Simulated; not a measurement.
**Run report: Sr₂IN, single-point calculation (part 2 of 2)**

Continued. System: Sr₂IN (slab, 8 atoms in the cell). Method: DFT r2SCAN, scalar-relativistic, plane waves, PAW, no spin polarisation; cutoff 500 eV, 9×9×1 k-mesh, Gaussian smearing of 0.05 eV. The structure derives from an entry of the Crystallography Open Database. It belongs to a series of runs on one base structure; here: (0 0 1) slab cut from the bulk.

Geometry of the input (Å; fractional positions):
```
4.0156  0.0000  0.0000
-2.0078  3.4776  0.0000
0.0000  0.0000  29.1796
Sr 0.0000  0.0000  0.2570
I  0.6667  0.3333  0.3448
Sr 0.3333  0.6667  0.4325
N  0.0000  0.0000  0.4775
Sr 0.6667  0.3333  0.5225
I  0.3333  0.6667  0.6102
Sr 0.0000  0.0000  0.6980
N  0.6667  0.3333  0.7430
```

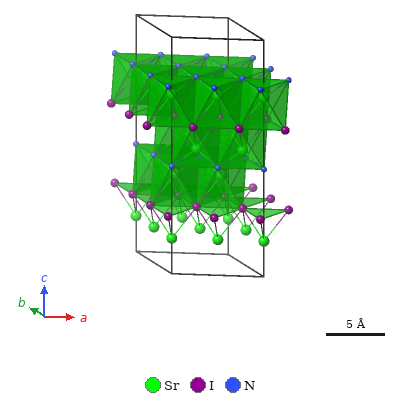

**Figure 1.** The structure (polyhedral view of the 2 × 2 repeat of the cell, with the vacuum cut short, seen slightly off an axis; polyhedra are completed across the faces of the cell).

Output, continued:
```
SCF iter   1: F=—  HF=-30050.501635 eV  |F-HF|=—  |Δ(HF+E_count)|=         —  Δρ=5.55e-3  dr2=1.05e0  dr2_τ=9.79e-2  ethr=1.77e-3  p=-0.332 e·Å  D=-1.47e-1 V/Å  ΔV_dip=4.30 eV  dr2_dipole=5.27e-1  V_vac-E_F(+/−)=7.41/3.11 eV  ⟨swp⟩=14.1  Hψ=3973  notcnv=0  defer=8
efield: sawtooth ramp at fractional position 0.9800 (placed from the atoms, in the widest stretch of the axis that holds none; the zero of the levels goes with the place), width 0.0400; the density the first Hamiltonian is built on has a dipole p = -0.332 e·Å; the dipole correction subtracts the counter field D = -1.47e-1 V/Å, which shifts the + side's vacuum level by +4.30 eV against the − side's; the planar-averaged density in the ramp window peaks in size at 1.3e-4 e/Å³
preconditioner: auto → LDOS  [metal: Δε(μ)=0.009 eV  Ē_g=6.380 eV  σ=0.050 eV  W_gap=0.10  n_scr=72 (ndim 8)  ℏωp=9.7 eV  f_vac=0.403  D(μ)=26.95/eV (n_scr^D=272)  β→1.0]
SCF iter   2: F=—  HF=-30050.723891 eV  |F-HF|=—  |Δ(HF+E_count)|=   2.22e-1  Δρ=1.12e-2  dr2=6.24e-1  dr2_τ=3.96e-2  ethr=1.25e-3  p=-0.336 e·Å  D=-1.49e-1 V/Å  ΔV_dip=4.36 eV  dr2_dipole=1.34e-2  V_vac-E_F(+/−)=7.50/3.14 eV  ⟨swp⟩=3.3  Hψ=998  notcnv=0  defer=38
SCF iter   3: F=—  HF=-30050.668497 eV  |F-HF|=—  |Δ(HF+E_count)|=   5.54e-2  Δρ=2.65e-3  dr2=9.32e-2  dr2_τ=4.61e-3  ethr=7.43e-4  p=-0.335 e·Å  D=-1.49e-1 V/Å  ΔV_dip=4.34 eV  dr2_dipole=5.08e-3  V_vac-E_F(+/−)=7.49/3.16 eV  ⟨swp⟩=2.3  Hψ=893  notcnv=0  defer=38
SCF iter   4: F=—  HF=-30050.677262 eV  |F-HF|=—  |Δ(HF+E_count)|=   8.76e-3  Δρ=2.27e-3  dr2=4.47e-2  dr2_τ=4.42e-4  ethr=1.11e-4  p=-0.331 e·Å  D=-1.47e-1 V/Å  ΔV_dip=4.29 eV  dr2_dipole=1.75e-2  V_vac-E_F(+/−)=7.50/3.21 eV  ⟨swp⟩=2.9  Hψ=842  notcnv=0  defer=38
SCF iter   5: F=—  HF=-30050.679709 eV  |F-HF|=—  |Δ(HF+E_count)|=   2.45e-3  Δρ=3.53e-3  dr2=4.18e-2  dr2_τ=9.90e-4  ethr=5.32e-5  p=-0.327 e·Å  D=-1.45e-1 V/Å  ΔV_dip=4.23 eV  dr2_dipole=1.28e-2  V_vac-E_F(+/−)=7.49/3.26 eV  ⟨swp⟩=2.2  Hψ=808  notcnv=0  defer=40
SCF iter   6: F=—  HF=-30050.678954 eV  |F-HF|=—  |Δ(HF+E_count)|=   7.55e-4  Δρ=6.78e-4  dr2=1.05e-2  dr2_τ=1.42e-4  ethr=4.98e-5  p=-0.325 e·Å  D=-1.44e-1 V/Å  ΔV_dip=4.22 eV  dr2_dipole=4.40e-3  V_vac-E_F(+/−)=7.50/3.29 eV  ⟨swp⟩=2.0  Hψ=713  notcnv=0  defer=40
SCF iter   7: F=—  HF=-30050.678618 eV  |F-HF|=—  |Δ(HF+E_count)|=   3.35e-4  Δρ=5.92e-4  dr2=3.82e-3  dr2_τ=2.28e-5  ethr=1.25e-5  p=-0.325 e·Å  D=-1.44e-1 V/Å  ΔV_dip=4.21 eV  dr2_dipole=8.54e-5  V_vac-E_F(+/−)=7.51/3.30 eV  ⟨swp⟩=2.0  Hψ=677  notcnv=0  defer=40
SCF iter   8: F=—  HF=-30050.678599 eV  |F-HF|=—  |Δ(HF+E_count)|=   1.96e-5  Δρ=6.10e-4  dr2=3.08e-3  dr2_τ=2.49e-5  ethr=4.55e-6  p=-0.326 e·Å  D=-1.45e-1 V/Å  ΔV_dip=4.22 eV  dr2_dipole=5.53e-4  V_vac-E_F(+/−)=7.51/3.29 eV  ⟨swp⟩=1.8  Hψ=638  notcnv=0  defer=40
SCF iter   9: F=—  HF=-30050.678592 eV  |F-HF|=—  |Δ(HF+E_count)|=   6.34e-6  Δρ=5.67e-4  dr2=3.31e-3  dr2_τ=2.10e-5  ethr=3.67e-6  p=-0.326 e·Å  D=-1.45e-1 V/Å  ΔV_dip=4.23 eV  dr2_dipole=1.47e-3  V_vac-E_F(+/−)=7.51/3.28 eV  ⟨swp⟩=1.3  Hψ=576  notcnv=0  defer=40
SCF iter  10: F=—  HF=-30050.678636 eV  |F-HF|=—  |Δ(HF+E_count)|=   4.40e-5  Δρ=4.15e-4  dr2=1.67e-3  dr2_τ=1.30e-5  ethr=3.67e-6  p=-0.327 e·Å  D=-1.45e-1 V/Å  ΔV_dip=4.23 eV  dr2_dipole=4.10e-4  V_vac-E_F(+/−)=7.51/3.28 eV  ⟨swp⟩=1.3  Hψ=578  notcnv=0  defer=40
SCF iter  11: F=—  HF=-30050.678604 eV  |F-HF|=—  |Δ(HF+E_count)|=   3.22e-5  Δρ=2.20e-4  dr2=3.92e-4  dr2_τ=1.29e-5  ethr=1.99e-6  p=-0.328 e·Å  D=-1.45e-1 V/Å  ΔV_dip=4.25 eV  dr2_dipole=7.16e-6  V_vac-E_F(+/−)=7.51/3.27 eV  ⟨swp⟩=2.0  Hψ=730  notcnv=0  defer=40
SCF iter  12: F=—  HF=-30050.678602 eV  |F-HF|=—  |Δ(HF+E_count)|=   2.23e-6  Δρ=1.45e-4  dr2=1.01e-4  dr2_τ=7.30e-6  ethr=4.66e-7  p=-0.328 e·Å  D=-1.45e-1 V/Å  ΔV_dip=4.25 eV  dr2_dipole=1.22e-5  V_vac-E_F(+/−)=7.51/3.27 eV  ⟨swp⟩=2.0  Hψ=858  notcnv=0  defer=40
SCF iter  13: F=—  HF=-30050.678625 eV  |F-HF|=—  |Δ(HF+E_count)|=   2.36e-5  Δρ=5.39e-5  dr2=2.49e-5  dr2_τ=4.90e-7  ethr=1.21e-7  p=-0.327 e·Å  D=-1.45e-1 V/Å  ΔV_dip=4.24 eV  dr2_dipole=6.56e-6  V_vac-E_F(+/−)=7.51/3.27 eV  ⟨swp⟩=2.0  Hψ=860  notcnv=0  defer=40
SCF iter  14: F=—  HF=-30050.679043 eV  |F-HF|=—  |Δ(HF+E_count)|=   4.18e-4  Δρ=6.57e-5  dr2=9.34e-6  dr2_τ=3.81e-7  ethr=2.96e-8  p=-0.327 e·Å  D=-1.45e-1 V/Å  ΔV_dip=4.24 eV  dr2_dipole=5.44e-7  V_vac-E_F(+/−)=7.51/3.27 eV  ⟨swp⟩=2.1  Hψ=803  notcnv=0  defer=40
SCF iter  15: F=—  HF=-30050.679044 eV  |F-HF|=—  |Δ(HF+E_count)|=   2.24e-7  Δρ=2.55e-5  dr2=3.96e-6  dr2_τ=1.02e-7  ethr=1.11e-8  p=-0.327 e·Å  D=-1.45e-1 V/Å  ΔV_dip=4.23 eV  dr2_dipole=1.67e-6  V_vac-E_F(+/−)=7.51/3.27 eV  ⟨swp⟩=2.0  Hψ=653  notcnv=0  defer=40
SCF iter  16: F=—  HF=-30050.679045 eV  |F-HF|=—  |Δ(HF+E_count)|=   1.37e-6  Δρ=6.09e-6  dr2=2.05e-7  dr2_τ=7.15e-9  ethr=4.71e-9  p=-0.327 e·Å  D=-1.45e-1 V/Å  ΔV_dip=4.23 eV  dr2_dipole=1.10e-9  V_vac-E_F(+/−)=7.51/3.27 eV  ⟨swp⟩=1.9  Hψ=647  notcnv=0  defer=40
SCF iter  17: F=-30050.679045 eV  HF=-30050.679045 eV  |F-HF|=3.65e-9  |Δ(HF+E_count)|=   4.39e-7  Δρ=2.03e-6  dr2=4.95e-8  dr2_τ=7.58e-10  ethr=1.19e-10  p=-0.327 e·Å  D=-1.45e-1 V/Å  ΔV_dip=4.23 eV  dr2_dipole=5.09e-9  V_vac-E_F(+/−)=7.51/3.27 eV  ⟨swp⟩=26.1  Hψ=6425  notcnv=0
SCF 1 converged in 17 iterations: F = -30050.679045 eV  dr2 = 4.95e-8
  greatest PAW one-centre occupation: 0.999 electrons in one spin orbital (limit 2), on the I atom at site 1 (counted from 0), in its partial waves of l = 2
WARN: The output density's exchange-correlation potential varies sharply where the density is thin. Do not read a vacuum level from v_tot or v_xc, or from such a field of the output density. On a cell that repeats whose density bears no net charge and no dipole along the vacuum's axis use v_es (v_loc + v_h of the components); under efield.dipole_correction with no amplitude use v_es + v_field, which holds any external_charges[].barrier, or the levels of the report's work_function block, which leave it out; under a non-zero efield.amplitude the vacuum is tilted and has no level; on a cell that repeats and bears such a dipole with no correction it is tilted too, and efield.dipole_correction with no amplitude gives each side of its ramp a level where efield: is served; in a cell that repeats whose density bears a net charge (total_charge, or a fill off its count) it is curved and has none; of a slab under crystal.periodic whose density bears no net charge use v_es, which has a level on each side, short of where the two are joined; of another it falls or rises all the way out and has none; of a slab beside external_charges read slab_vacuum_level instead, which it has where they leave it neutral. The grid or the basis barely resolves most such structure, and the values can differ between equally converged runs; as a rule a tighter scf.convergence.dr2_threshold does not remove it. Where the density itself ripples (under the LDA too) a higher basis.ecutwfc lessens it. The files hold the spikes' plane waves up to the density's cutoff. Files: v_tot_of_output_density and the like, and their columns of v_z.tsv (output.write_potential); v_xc_of_output_density and the like, and their columns of v_comp_z.tsv (output.write_potential_components). Measured: with its Gaussian average of σ = 0.25 Å subtracted twice, the exchange-correlation potential is over 0.1 eV at 458 of the grid points where the equally averaged density (valence and model cores) is under 1e-3 e/Å³, and 0.493 eV at the most among them, at an averaged density of 7.7e-9 e/Å³. The input density's (outcome.potential() and, of a run that writes arrays, v_tot and v_xc) is over 0.1 eV, so measured, at 54 points of its own thin density, 0.530 eV at the most. See output.write_potential in the manual, Limitations
SCF converged after 17 iterations
Free energy (F): -30050.679045 eV
Harris-Foulkes:  -30050.679045 eV  (|F-HF|=3.65e-9)
Internal energy: -30050.649485 eV  (E = F + TS)
E sigma→0 (E₀):  -30050.664265 eV
Entropy (-TS):   -0.029560 eV (-3.695 meV/atom)
Fermi energy:    2.185692 eV
Dipole field:    D = -0.145128 V/Å  (p = -0.326822 e·Å, saw-weighted, corrected)
Work function:   Φ+ = 7.5088 eV   Φ− = 3.2740 eV
Levels:          The Fermi level and band energies are counted from a zero that moves with the ramp; work functions are not
--- Per-component energies (eV) ---
  E_band       = -1646.772760
  E_kinetic    = 1609.460060
  E_local      = -55944.074033  (includes V_loc(G=0)·N_el)
  E_nonlocal   = 716.588497
  E_hartree    = 27061.933903
  E_xc         = -1011.765327
  E_vxc        = -1154.654406  (∫ρ·V_xc dr)
  E_paw        = -20796.705432  (= ΣΔE_a)
  E_vpaw       = -1059.937422  (= ΣTr[D̂ρ^β])
  E_aug_tail   = -0.000025  (compensation charges beyond the density's cutoff)
  E_vtau       = 64.297507  (kinetic-family band-sum trace: ∫τ·v_τ [+ j·A + Jᵃ·Aᵃ] dr)
  E_efield     = 0.023716  (sawtooth field / dipole correction)
  E_vefield    = -2.337819  (∫n·V_field dr)
  E_ewald      = 18314.386326
  E_core_change = -0.497169  (= ΣΔE_core)
  E_smearing   = -0.029560  (= −TS)
  E_closure    = 0.000000  (closes the sum)
  Σ components = -30050.679045   (vs F -30050.679045, Δ=0.00e0)
--- Forces (eV/Å), atoms counted from 1 ---
  atom   1  Sr    -0.00000000     0.00000000    -0.00521872
  atom   2  I     -0.00000000     0.00000000    -0.10595751
  atom   3  Sr     0.00000000    -0.00000000     0.22257208
  atom   4  N     -0.00000000     0.00000000    -0.21922570
  atom   5  Sr     0.00000000     0.00000000     0.17942792
  atom   6  I     -0.00000000     0.00000000    -0.17093549
  atom   7  Sr     0.00000000    -0.00000000     2.36950666
  atom   8  N     -0.00000000     0.00000000    -2.27016305
  max |Σ_I F_I| component: 6.18e-6 eV/Å
--- Stress (GPa, compression-positive) ---
        0.508912      -0.000000       0.000000
       -0.000000       0.508912      -0.000000
        0.000000      -0.000000      -1.029115
  P = ⅓ Tr σ = -0.0038 GPa (-0.038 kbar)
--- Band table (eV; the first three rows and the last of 12) ---
  k-point 0: bands = ["-45.3484", "-45.3386", "-45.3386", "-45.2957", "-45.2957", "-44.5548", "-44.5435", "-44.5435", "-44.4979", "-44.4979", "-35.8487", "-34.0213", "-33.8282", "-33.4428", "-17.3192", "-17.0662", "-17.0662", "-15.9190", "-15.3057", "-15.3057", "-15.2887", "-15.1110", "-15.1110", "-14.9965", "-14.7184", "-14.7184", "-12.8590", "-12.0665", "-9.9599", "-9.7213", "-3.4531", "-2.5417", "-0.7821", "-0.7821", "-0.0003", "-0.0003", "0.0635", "0.5703", "1.0145", "1.0145", "1.6154", "2.1421", "2.1421", "3.2229", "4.3369", "4.9590", "4.9590", "5.1834", "5.6939", "5.9715", "6.0020"]
  k-point 1: bands = ["-45.3483", "-45.3386", "-45.3386", "-45.2957", "-45.2955", "-44.5547", "-44.5436", "-44.5435", "-44.4979", "-44.4977", "-35.8460", "-34.0173", "-33.8263", "-33.4398", "-17.3115", "-17.1029", "-17.0743", "-15.9007", "-15.3987", "-15.3203", "-15.2458", "-15.1519", "-15.1148", "-14.9813", "-14.7712", "-14.7274", "-12.8027", "-12.0080", "-9.9341", "-9.6999", "-3.3736", "-2.4851", "-1.2767", "-0.8810", "-0.4724", "-0.0934", "0.2378", "0.6595", "0.9469", "1.0357", "1.6943", "2.0419", "2.1549", "3.3509", "4.4743", "4.7270", "5.1547", "5.1811", "5.6048", "5.8893", "6.0762"]
  k-point 2: bands = ["-45.3481", "-45.3388", "-45.3386", "-45.2957", "-45.2951", "-44.5544", "-44.5437", "-44.5436", "-44.4978", "-44.4972", "-35.8391", "-34.0070", "-33.8214", "-33.4323", "-17.2922", "-17.1936", "-17.0946", "-15.8610", "-15.5389", "-15.3558", "-15.2726", "-15.1971", "-15.1255", "-14.9554", "-14.8863", "-14.7499", "-12.6573", "-11.8603", "-9.8767", "-9.6494", "-3.1705", "-2.3265", "-2.2762", "-1.4594", "-1.1160", "-0.3207", "0.5399", "0.7823", "1.0976", "1.1296", "1.7728", "1.9378", "2.1864", "3.5353", "4.0244", "4.5489", "5.1877", "5.5040", "5.7237", "5.7504", "6.0356"]
  k-point 11: bands = ["-45.3475", "-45.3389", "-45.3389", "-45.2948", "-45.2948", "-44.5539", "-44.5439", "-44.5439", "-44.4969", "-44.4969", "-35.8224", "-33.9819", "-33.8098", "-33.4143", "-17.2827", "-17.2699", "-17.2436", "-15.7685", "-15.6682", "-15.6579", "-15.3007", "-15.2374", "-15.2216", "-15.0571", "-14.9517", "-14.8337", "-12.2732", "-11.4833", "-9.7567", "-9.5390", "-3.0952", "-3.0908", "-2.6502", "-2.2842", "-2.2812", "-1.8386", "0.8592", "0.8618", "1.2584", "1.7195", "2.0601", "2.2129", "3.0680", "3.2963", "4.2231", "4.5172", "4.8399", "5.2485", "5.4506", "5.7360", "6.1586"]
```

Summary:

```tsv
quantity	value
outcome	converged
electrons treated	84
free energy	−30050.6790 eV
work function, top face	7.51 eV
work function, bottom face	3.27 eV
Fermi energy	2.186 eV
gap on the k-point mesh	none (metallic)
work function (upper face)	7.51 eV
largest force (length of the vector)	2.370 eV/Å
hardware	1 thread of an x86-64 CPU, shared host
wall time	73 s
peak memory	1.4 GiB
```

Warnings of the run: the exchange-correlation potential is rough where the density is thin.
